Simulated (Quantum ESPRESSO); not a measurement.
# TiS2 (P-3m1) in Quantum ESPRESSO: reference runs

How does TiS2 come out in PBE? The cell is run as given and disturbed.

Program: Quantum ESPRESSO 7.5. These are calculated values, not measurements. Logs are shortened: lines on timing, memory, paths and dates and some standing lists are left out, and cuts for length are marked.

## Step 1: Starting point

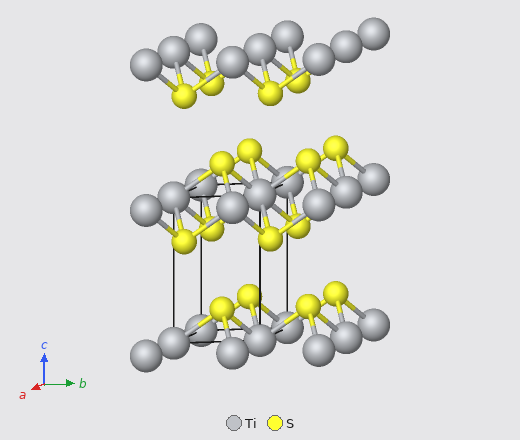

The structure, seen slightly off an axis (titanium light grey, sulfur yellow).

## Step 2: Single point, PBE

Contents of pw.in:

```
&CONTROL
  calculation = 'scf'
  prefix = 'pwscf'
  outdir = './tmp'
  pseudo_dir = './pseudo'
  tprnfor = .true.
  tstress = .true.
  disk_io = 'low'
/
&SYSTEM
  ibrav = 0
  nat = 3
  ntyp = 2
  ecutwfc = 55
  ecutrho = 440
  nbnd = 19
  occupations = 'smearing'
  smearing = 'fd'
  degauss = 0.00367493
/
&ELECTRONS
  conv_thr = 6d-10
  electron_maxstep = 120
  mixing_beta = 0.5
/
ATOMIC_SPECIES
Ti    47.8670 ti_pbe_v1.4.uspp.F.UPF
S     32.0600 s_pbe_v1.4.uspp.F.UPF
CELL_PARAMETERS angstrom
   3.4120000000    0.0000000000    0.0000000000
  -1.7060000000    2.9548786777    0.0000000000
   0.0000000000    0.0000000000    5.6950000000
ATOMIC_POSITIONS crystal
Ti     0.0000000000    0.0000000000    0.0000000000
S      0.6666666667    0.3333333333    0.7500000000
S      0.3333333333    0.6666666667    0.2500000000
K_POINTS automatic
9 9 5 0 0 0
```

Contents of pp_density.in:

```
&INPUTPP
  prefix = 'pwscf'
  outdir = './tmp'
  filplot = 'density.dat'
  plot_num = 0
/
&PLOT
  nfile = 1
  filepp(1) = 'density.dat'
  iflag = 3
  output_format = 6
  fileout = 'density.cube'
/
```

Contents of pp_potential.in:

```
&INPUTPP
  prefix = 'pwscf'
  outdir = './tmp'
  filplot = 'potential.dat'
  plot_num = 11
/
&PLOT
  nfile = 1
  filepp(1) = 'potential.dat'
  iflag = 3
  output_format = 6
  fileout = 'potential.cube'
/
```

Potentials or basis: SSSP 1.3 efficiency PBE.

Run with:

```sh
OMP_NUM_THREADS=1 pw.x -in pw.in > pw.out
OMP_NUM_THREADS=1 pp.x -in pp_density.in > pp_density.out
OMP_NUM_THREADS=1 pp.x -in pp_potential.in > pp_potential.out
```

pw.out:

```text
This program is part of the open-source Quantum ESPRESSO suite
     for quantum simulation of materials; please cite
         "P. Giannozzi et al., J. Phys.:Condens. Matter 21 395502 (2009);
         "P. Giannozzi et al., J. Phys.:Condens. Matter 29 465901 (2017);
         "P. Giannozzi et al., J. Chem. Phys. 152 154105 (2020);
     in publications or presentations arising from this work. More details at

     Message from routine setup:
     using ibrav=0 with symmetry is DISCOURAGED, use correct ibrav instead

     Subspace diagonalization in iterative solution of the eigenvalue problem:
     a serial algorithm will be used

     G-vector sticks info
     --------------------
     sticks:   dense  smooth     PW     G-vecs:    dense   smooth      PW
     Sum        1261     637    187                60419    21411    3465

     Using Slab Decomposition

     bravais-lattice index     =            0
     lattice parameter (alat)  =       6.4477  a.u.
     unit-cell volume          =     387.4708 (a.u.)^3
     number of atoms/cell      =            3
     number of atomic types    =            2
     number of electrons       =        24.00
     number of Kohn-Sham states=           19
     kinetic-energy cutoff     =      55.0000  Ry
     charge density cutoff     =     440.0000  Ry
     scf convergence threshold =      6.0E-10
     mixing beta               =       0.5000
     number of iterations used =            8  plain     mixing
     Exchange-correlation=  SLA  PW   PBX  PBC
                           (   1   4   3   4   0   0   0)

     celldm(1)=   6.447746  celldm(2)=   0.000000  celldm(3)=   0.000000
     celldm(4)=   0.000000  celldm(5)=   0.000000  celldm(6)=   0.000000

     crystal axes: (cart. coord. in units of alat)
               a(1) = (   1.000000   0.000000   0.000000 )
               a(2) = (  -0.500000   0.866025   0.000000 )
               a(3) = (   0.000000   0.000000   1.669109 )

     reciprocal axes: (cart. coord. in units 2 pi/alat)
               b(1) = (  1.000000  0.577350 -0.000000 )
               b(2) = (  0.000000  1.154701  0.000000 )
               b(3) = (  0.000000 -0.000000  0.599122 )

     PseudoPot. # 1 for Ti read from file:
     ti_pbe_v1.4.uspp.F.UPF
     Pseudo is Ultrasoft + core correction, Zval = 12.0
     Generated by new atomic code, or converted to UPF format
     Using radial grid of  851 points,  6 beta functions with:
                l(1) =   0
                l(2) =   0
                l(3) =   1
                l(4) =   1
                l(5) =   2
                l(6) =   2
     Q(r) pseudized with  6 coefficients,  rinner =    1.000   1.000   1.000
                                                       1.000   1.000

     PseudoPot. # 2 for S  read from file:
     s_pbe_v1.4.uspp.F.UPF
     Pseudo is Ultrasoft + core correction, Zval =  6.0
     Generated by new atomic code, or converted to UPF format
     Using radial grid of  907 points,  6 beta functions with:
                l(1) =   0
                l(2) =   0
                l(3) =   1
                l(4) =   1
                l(5) =   2
                l(6) =   2
     Q(r) pseudized with  8 coefficients,  rinner =    1.300   1.300   1.300
                                                       1.300   1.300

     atomic species   valence    mass     pseudopotential
     Ti               12.00    47.86700     Ti( 1.00)
     S                 6.00    32.06000     S ( 1.00)

     12 Sym. Ops., with inversion, found

   Cartesian axes

     site n.     atom                  positions (alat units)
         1        Ti     tau(   1) = (   0.0000000   0.0000000   0.0000000  )
         2        S      tau(   2) = (   0.5000000   0.2886751   1.2518318  )
         3        S      tau(   3) = (  -0.0000000   0.5773503   0.4172773  )

     number of k points=    50  Fermi-Dirac smearing, width (Ry)=  0.0037
                       cart. coord. in units 2pi/alat
        k(    1) = (   0.0000000   0.0000000   0.0000000), wk =   0.0049383
        k(    2) = (   0.0000000   0.0000000   0.1198244), wk =   0.0098765
        k(    3) = (   0.0000000   0.0000000   0.2396488), wk =   0.0098765
        k(    4) = (   0.0000000   0.1283001   0.0000000), wk =   0.0296296
        k(    5) = (   0.0000000   0.1283001   0.1198244), wk =   0.0296296
        k(    6) = (   0.0000000   0.1283001   0.2396488), wk =   0.0296296
[... 42 lines left out ...]
        k(   49) = (  -0.2222222   0.5132002  -0.1198244), wk =   0.0592593
        k(   50) = (  -0.2222222   0.5132002  -0.2396488), wk =   0.0592593

     Dense  grid:    60419 G-vectors     FFT dimensions: (  45,  45,  72)

     Smooth grid:    21411 G-vectors     FFT dimensions: (  32,  32,  54)

     Check: negative core charge=   -0.000002

     Initial potential from superposition of free atoms

     starting charge      22.9999, renormalised to      24.0000

     negative rho (up, down):  1.222E-03 0.000E+00
     Starting wfcs are   18 randomized atomic wfcs +    1 random wfcs

     Self-consistent Calculation

     iteration #  1     ecut=    55.00 Ry     beta= 0.50
     Davidson diagonalization with overlap
     ethr =  1.00E-02,  avg # of iterations =  5.2

     Threshold (ethr) on eigenvalues was too large:
     Diagonalizing with lowered threshold

     Davidson diagonalization with overlap
     ethr =  7.50E-04,  avg # of iterations =  1.7

     negative rho (up, down):  1.217E-03 0.000E+00

     total energy              =    -167.67781834 Ry
     estimated scf accuracy    <       0.21004767 Ry

     iteration #  2     ecut=    55.00 Ry     beta= 0.50
     Davidson diagonalization with overlap
     ethr =  8.75E-04,  avg # of iterations =  2.1

     negative rho (up, down):  9.296E-04 0.000E+00

     total energy              =    -167.72962370 Ry
     estimated scf accuracy    <       0.01252146 Ry

     iteration #  3     ecut=    55.00 Ry     beta= 0.50
     Davidson diagonalization with overlap
     ethr =  5.22E-05,  avg # of iterations =  4.3

     negative rho (up, down):  7.415E-04 0.000E+00

     total energy              =    -167.73034702 Ry
     estimated scf accuracy    <       0.00352852 Ry

     iteration #  4     ecut=    55.00 Ry     beta= 0.50
     Davidson diagonalization with overlap
     ethr =  1.47E-05,  avg # of iterations =  3.1

     negative rho (up, down):  6.476E-04 0.000E+00

     total energy              =    -167.73043633 Ry
     estimated scf accuracy    <       0.01161488 Ry

     iteration #  5     ecut=    55.00 Ry     beta= 0.50
     Davidson diagonalization with overlap
     ethr =  1.47E-05,  avg # of iterations =  1.4

     negative rho (up, down):  6.208E-04 0.000E+00

     total energy              =    -167.73150205 Ry
     estimated scf accuracy    <       0.00016711 Ry

     iteration #  6     ecut=    55.00 Ry     beta= 0.50
     Davidson diagonalization with overlap
     ethr =  6.96E-07,  avg # of iterations =  3.7
[... 15 lines left out ...]
     iteration #  8     ecut=    55.00 Ry     beta= 0.50
     Davidson diagonalization with overlap
     ethr =  2.87E-09,  avg # of iterations =  4.2

     negative rho (up, down):  6.103E-04 0.000E+00

     total energy              =    -167.73156116 Ry
     estimated scf accuracy    <       0.00000052 Ry

     iteration #  9     ecut=    55.00 Ry     beta= 0.50
     Davidson diagonalization with overlap
     ethr =  2.18E-09,  avg # of iterations =  1.7

     negative rho (up, down):  6.105E-04 0.000E+00

     total energy              =    -167.73156118 Ry
     estimated scf accuracy    <       0.00000005 Ry

     iteration # 10     ecut=    55.00 Ry     beta= 0.50
     Davidson diagonalization with overlap
     ethr =  2.00E-10,  avg # of iterations =  2.3

     negative rho (up, down):  6.105E-04 0.000E+00

     total energy              =    -167.73156119 Ry
     estimated scf accuracy    <          2.4E-09 Ry

     iteration # 11     ecut=    55.00 Ry     beta= 0.50
     Davidson diagonalization with overlap
     ethr =  1.02E-11,  avg # of iterations =  3.1

     negative rho (up, down):  6.105E-04 0.000E+00

     End of self-consistent calculation

          k = 0.0000 0.0000 0.0000 (  2695 PWs)   bands (ev):

   -49.8346 -26.0609 -26.0171 -26.0171  -5.9419  -4.2605   2.4819   5.0424
     5.0424   7.7821   7.8782   7.8782   8.3042   8.3042   8.7186  11.2517
    11.2517  13.8649  14.6716

          k = 0.0000 0.0000 0.1198 (  2683 PWs)   bands (ev):

   -49.8346 -26.0609 -26.0171 -26.0171  -5.8453  -4.4343   2.8554   5.0575
     5.0575   6.9527   7.8152   7.8152   8.2987   8.2987   9.0601  11.3542
    11.3542  13.9926  15.1780

          k = 0.0000 0.0000 0.2396 (  2684 PWs)   bands (ev):

   -49.8346 -26.0610 -26.0171 -26.0171  -5.6233  -4.7730   3.7337   5.0828
     5.0828   5.6891   7.7184   7.7184   8.2883   8.2883   9.2797  11.5211
    11.5211  14.2905  15.9534

          k = 0.0000 0.1283 0.0000 (  2681 PWs)   bands (ev):

   -49.8332 -26.0579 -26.0322 -26.0205  -5.7977  -4.2304   2.6613   4.7874
     5.0924   6.8167   7.3015   7.7493   8.4452   8.8199   8.9698  11.0105
    11.2002  14.6360  15.2693

          k = 0.0000 0.1283 0.1198 (  2678 PWs)   bands (ev):

   -49.8332 -26.0579 -26.0322 -26.0205  -5.7051  -4.3893   2.9899   4.7930
     5.0817   6.6523   7.1807   7.3356   8.4523   8.8244   9.3126  11.0781
    11.1282  14.6688  15.7804

          k = 0.0000 0.1283 0.2396 (  2674 PWs)   bands (ev):

   -49.8332 -26.0580 -26.0322 -26.0205  -5.4870  -4.7108   3.7977   4.5878
     5.1114   6.2149   6.6664   7.2479   8.4607   8.8021   9.5714  11.0836
    11.2883  14.9344  16.4939

          k = 0.0000 0.2566 0.0000 (  2671 PWs)   bands (ev):

   -49.8297 -26.0703 -26.0502 -26.0292  -5.3988  -4.1568   3.1652   4.2924
     5.1941   5.2603   6.6927   7.2337   8.3017   9.2091   9.3311  11.0894
    11.2342  15.3430  16.1635

          k = 0.0000 0.2566 0.1198 (  2677 PWs)   bands (ev):

   -49.8297 -26.0703 -26.0503 -26.0292  -5.3259  -4.2646   3.2644   4.4261
     5.0644   5.1439   6.7940   7.2852   8.2146   9.2593   9.6453  10.7727
    11.0245  15.1107  16.0131
[... 223 lines left out ...]
          k =-0.1111 0.3208-0.2396 (  2676 PWs)   bands (ev):

   -49.8271 -26.0947 -26.0452 -26.0398  -4.7789  -4.4406   3.4542   4.0774
     5.0288   5.3503   5.9400   6.3706   8.5725   9.1151   9.7006  10.9231
    11.0971  15.4956  16.2646

          k =-0.1111 0.4491-0.1198 (  2662 PWs)   bands (ev):

   -49.8238 -26.1270 -26.0515 -26.0374  -4.4343  -4.1765   3.1166   3.8421
     4.8646   5.1050   5.5928   5.8257   8.5087   9.2698   9.5995  11.0938
    11.8358  14.5487  16.0017

          k =-0.1111 0.4491-0.2396 (  2661 PWs)   bands (ev):

   -49.8238 -26.1270 -26.0515 -26.0374  -4.3377  -4.2686   3.0102   3.5103
     5.0026   5.2638   5.8273   6.0695   8.3833   9.2744   9.6022  10.9835
    11.7734  14.3372  15.6399

          k =-0.2222 0.5132-0.1198 (  2662 PWs)   bands (ev):

   -49.8220 -26.1247 -26.0769 -26.0338  -4.1661  -4.1002   3.1465   3.6801
     4.4757   5.0009   5.3354   5.6325   8.8828   9.3169   9.5554  10.7913
    11.4881  14.8429  16.2298

          k =-0.2222 0.5132-0.2396 (  2662 PWs)   bands (ev):

   -49.8220 -26.1247 -26.0769 -26.0338  -4.1698  -4.0892   3.0932   3.4505
     4.6044   4.8942   5.5685   5.8145   8.7547   9.2467   9.4977  10.9500
    11.7877  14.8250  15.9047

     the Fermi energy is     7.8138 ev

!    total energy              =    -167.73156120 Ry
     estimated scf accuracy    <          3.1E-10 Ry
     smearing contrib. (-TS)   =      -0.00037294 Ry
     internal energy E=F+TS    =    -167.73118825 Ry

     The total energy is F=E-TS. E is the sum of the following terms:
     one-electron contribution =     -77.53326834 Ry
     hartree contribution      =      46.80564839 Ry
     xc contribution           =     -34.90649365 Ry
     ewald contribution        =    -102.09707466 Ry

     convergence has been achieved in  11 iterations

     negative rho (up, down):  6.105E-04 0.000E+00

     Forces acting on atoms (cartesian axes, Ry/au):

     atom    1 type  1   force =    -0.00000000    0.00000000    0.00000000
     atom    2 type  2   force =    -0.00000000    0.00000000    0.00527334
     atom    3 type  2   force =     0.00000000    0.00000000   -0.00527334

     Total force =     0.007458     Total SCF correction =     0.000051

     Computing stress (Cartesian axis) and pressure

     negative rho (up, down):  6.105E-04 0.000E+00
          total   stress  (Ry/bohr**3)                   (kbar)     P=        3.42
   0.00000007   0.00000000   0.00000000            0.01        0.00        0.00
   0.00000000   0.00000007   0.00000000            0.00        0.01        0.00
   0.00000000   0.00000000   0.00006969            0.00        0.00       10.25

=------------------------------------------------------------------------------=
   JOB DONE.
=------------------------------------------------------------------------------=
```

Wall time 1.7 min (1 thread of Intel Xeon Platinum 8259CL at 2.50GHz (Skylake/Cascade Lake), shared host); peak memory 0.3 GiB.

What came out:

```
Free energy            : -2282.1041 eV
Pressure               : 0.3 GPa
Largest force          : 0.136 eV/Å
Band gap on the k mesh : none (metal or under the smearing width)
```

Forces on the atoms (eV/Å):
```
Ti   0.000  0.000  0.000
S    0.000  0.000  0.136
S    0.000  0.000 -0.136
```

Stress tensor (GPa, compression positive):
```
0.00 0.00 0.00
0.00 0.00 0.00
0.00 0.00 1.03
```

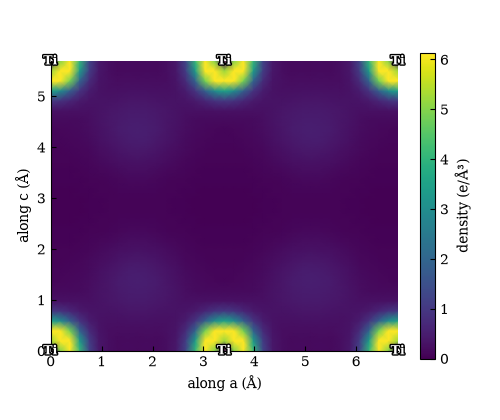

Electron density as the program wrote it (valence pseudo-density) in the ac plane at y = 0.000 (fractional), which holds Ti.

## Step 3: Single point, PBE (atoms moved at random, drawn with an rms of 0.05 Å)

Edit pw.in of step 2 so:

```diff
@@ -7,3 +7,3 @@
   tstress = .true.
-  disk_io = 'low'
+  disk_io = 'nowf'
 /
@@ -33,5 +33,5 @@
 ATOMIC_POSITIONS crystal
-Ti     0.0000000000    0.0000000000    0.0000000000
-S      0.6666666667    0.3333333333    0.7500000000
-S      0.3333333333    0.6666666667    0.2500000000
+Ti     0.0177960000   -0.0027280000   -0.0002240000
+S      0.6694040000    0.3326510000    0.7494590000
+S      0.3398290000    0.6595270000    0.2555370000
 K_POINTS automatic
```

Potentials or basis: SSSP 1.3 efficiency PBE.

Run with:

```sh
OMP_NUM_THREADS=1 pw.x -in pw.in > pw.out
```

Run time: 3.8 min. Hardware: 1 thread of Intel Xeon Platinum 8259CL at 2.50GHz (Skylake/Cascade Lake), shared host; peak memory 0.41 GiB.

Results (log left out):

```
Free energy            : -2282.0913 eV
Pressure               : -0.6 GPa
Largest force          : 0.455 eV/Å
Band gap on the k mesh : none (metal or under the smearing width)
```

Forces in eV/Å, atoms in the order of the input:
```
Ti  -0.061 -0.008  0.215
S    0.112 -0.047  0.234
S   -0.050  0.055 -0.449
```

Stress tensor (GPa, compression positive):
```
-0.75  0.19 -0.61
 0.19 -0.57  0.38
-0.61  0.38 -0.45
```

Levels at points of the mesh, in eV from the Fermi level:
| k point | band 8 | band 9 | band 10 | band 11 | band 12 | band 13 | band 14 | band 15 | band 16 | band 17 |
| --- | --- | --- | --- | --- | --- | --- | --- | --- | --- | --- |
| (0.00, 0.00, 0.00) | -2.70 | -2.67 | -0.01 | 0.04 | 0.06 | 0.56 | 0.58 | 0.89 | 3.33 | 3.41 |
